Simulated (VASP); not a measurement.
This input was run:

POSCAR:
```
BeTe
1.0
    0.0000000000      2.7700000000      2.7700000000
    2.7700000000      0.0000000000      2.7700000000
    2.7700000000      2.7700000000      0.0000000000
Be Te
1 1
Direct
    0.0000000000      0.0000000000      0.0000000000
    0.2500000000      0.2500000000      0.2500000000
```

INCAR.step1:
```
SYSTEM = BeTe
PREC = Accurate
ENCUT = 520
EDIFF = 1E-5
ISMEAR = 0
SIGMA = 0.02
LREAL = .FALSE.
LASPH = .TRUE.
NELM = 60
ALGO = Normal
ISIF = 2
LWAVE = .TRUE.
LCHARG = .FALSE.
NBANDS = 11
GGA = PE
```

INCAR.step2:
```
SYSTEM = BeTe
PREC = Accurate
ENCUT = 520
EDIFF = 1E-6
ISMEAR = 0
SIGMA = 0.02
LREAL = .FALSE.
LASPH = .TRUE.
NELM = 60
ALGO = Normal
ISIF = 2
LWAVE = .FALSE.
LCHARG = .FALSE.
GGA = PE
LHFCALC = .TRUE.
HFSCREEN = 0.2
PRECFOCK = Fast
NBANDS = 11
ISTART = 1
```

KPOINTS:
```
Automatic mesh
0
G
  6 6 6
  0 0 0
```

KPOINTS_OPT:
```
path GXWKGLUWLK,UX
12
line-mode
reciprocal
 0.0000000000  0.0000000000  0.0000000000  G
 0.5000000000  0.0000000000  0.5000000000  X

 0.5000000000  0.0000000000  0.5000000000  X
 0.5000000000  0.2500000000  0.7500000000  W

 0.5000000000  0.2500000000  0.7500000000  W
 0.3750000000  0.3750000000  0.7500000000  K

 0.3750000000  0.3750000000  0.7500000000  K
 0.0000000000  0.0000000000  0.0000000000  G

 0.0000000000  0.0000000000  0.0000000000  G
 0.5000000000  0.5000000000  0.5000000000  L

 0.5000000000  0.5000000000  0.5000000000  L
 0.6250000000  0.2500000000  0.6250000000  U

 0.6250000000  0.2500000000  0.6250000000  U
 0.5000000000  0.2500000000  0.7500000000  W

 0.5000000000  0.2500000000  0.7500000000  W
 0.5000000000  0.5000000000  0.5000000000  L

 0.5000000000  0.5000000000  0.5000000000  L
 0.3750000000  0.3750000000  0.7500000000  K

 0.6250000000  0.2500000000  0.6250000000  U
 0.5000000000  0.0000000000  0.5000000000  X
```

System: zincblende BeTe, space group F-43m, 2 atoms in the primitive cell.

Method: HSE06, VASP PAW PBE potentials, release 64 (Be, Te), no spin polarisation, no spin-orbit coupling, 6×6×6 k mesh, 520 eV cutoff (VASP 6.6.1).

What does the calculation give for the electronic structure? The path is Γ–X–W–K–Γ–L–U–W–L–K|U–X.

A semiconductor. The gap along this path is 2.52 eV and indirect, from the valence-band top at Γ to the conduction-band bottom at X; the smallest direct gap is 4.44 eV, at Γ. Three bands meet at the valence-band top at Γ: it is triply degenerate (spin aside). The top valence band spans 3.7 eV and the lowest conduction band 3.6 eV. The direct gaps are 9.87 eV at W, 5.61 eV at X and 4.44 eV at Γ.

The PAW data sets were made with another functional. Spin-orbit coupling is left out, which matters for Te. The k mesh is thin for exact exchange. The cell is at 3 GPa in this functional. The cell was derived from a database entry in an earlier step, so it needn't be the measured one.

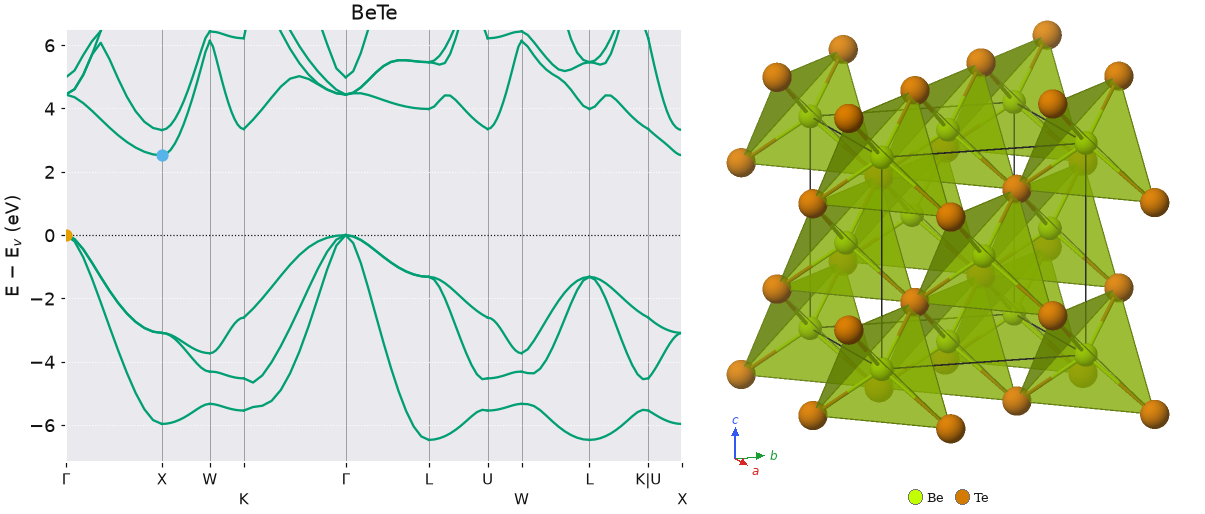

Band structure, beside the structure. Energies are counted from the top of the valence band.

The HSE06 band structure behind this (2 atoms in its input) took 23 min of wall time on one MPI rank of Intel Xeon 6975P-C (Granite Rapids). Command: `mpirun -np 1 vasp_std > vasp.out`. The host was shared, so the time is rough.
